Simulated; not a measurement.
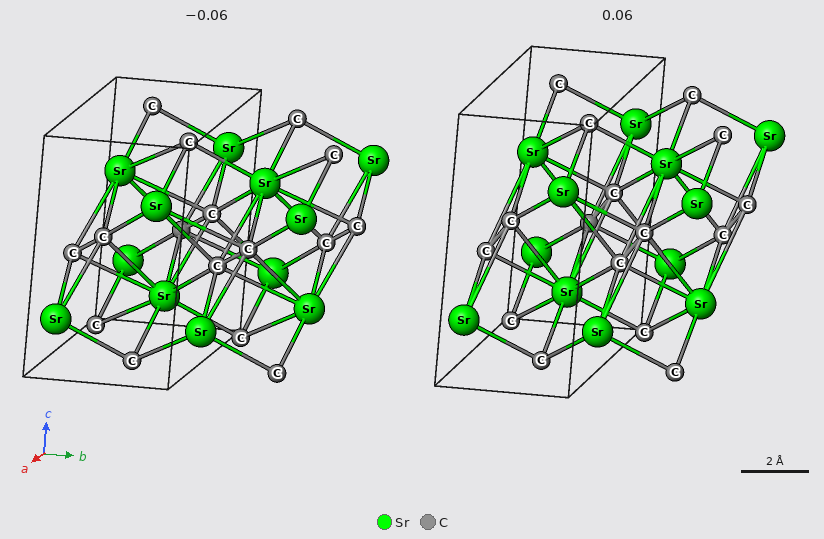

Solid SrC2 (set up in C2/c), under uniaxial strain along c (a, b and atoms relaxed), with energies (extrapolated to zero smearing) counted from the relaxed crystal, which is the row at zero. The picture shows the first and the last member. The picture is a ball-and-stick view of the cell of the calculation, repeated 1 × 2 × 1 with one cell outlined, seen slightly off an axis.

Computed with an electronic-structure code: DFT PBEsol, scalar-relativistic, plane waves, PAW. Settings: plane-wave cutoff 420 eV; k-point mesh 4 × 6 × 4; occupations gaussian; smearing width 0.02 eV; no spin polarisation; force threshold 0.008 eV/Å.

```csv
strain,energy (meV/atom),a (Å),b (Å),c (Å),band gap (eV)
−0.06,4.41,6.936,4.581,7.263,1.94
−0.04,2.01,6.941,4.498,7.418,1.92
−0.02,0.51,6.946,4.429,7.573,1.94
0.0,0.00,6.955,4.368,7.727,2.02
0.02,0.52,6.960,4.315,7.882,2.13
0.04,?,?,?,?,?
0.06,4.98,6.968,4.224,8.191,2.38
```

### One row is withheld. What does the calculation give there?

A parabola through three neighbouring rows (0.0, 0.02, 0.06) gives, with Lagrange weights, (−0.3333)(0.00) + (1.0000)(0.52) + (0.3333)(4.98) = 2.18 meV/atom. The calculation gives 2.17 meV/atom (a = 6.964 Å, b = 4.268 Å, c = 8.036 Å). The estimate is 0.01 meV/atom too high. For the gap a parabola through the rows 0.0, 0.02, 0.06 gives 2.25 eV, and the calculation 2.25 eV (semilocal gaps, lower than measured ones as a rule). From the first member to the last: C–Sr 3.078 → 3.523 Å, C–Sr 3.110 → 2.834 Å, C–Sr 2.883 → 3.003 Å.

The whole series:

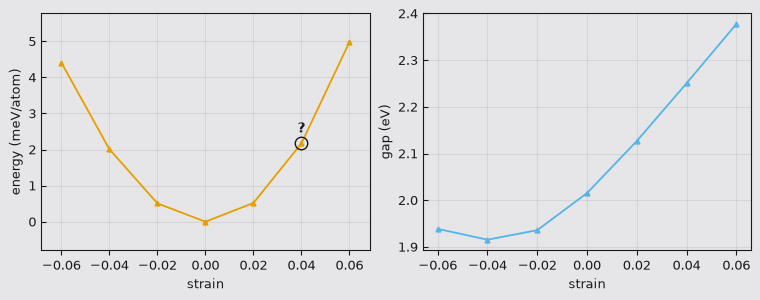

Whether another phase lies lower wasn't checked.

Wall times with 12 atoms in the input, where recorded: PBEsol single point, 21 s; PBEsol cell relaxation (4 runs), 3.6 to 5.5 min each. They ran on one thread of Intel Xeon Platinum 8259CL (Skylake/Cascade Lake). Launch command: `dft run input.yaml --threads 1 --pin off --max-ram 2560MiB --backend cpu --events-out ev --progress --plain --runs-dir out`. This isn't a like-for-like benchmark. The hosts were shared with other jobs. The program was a development build.
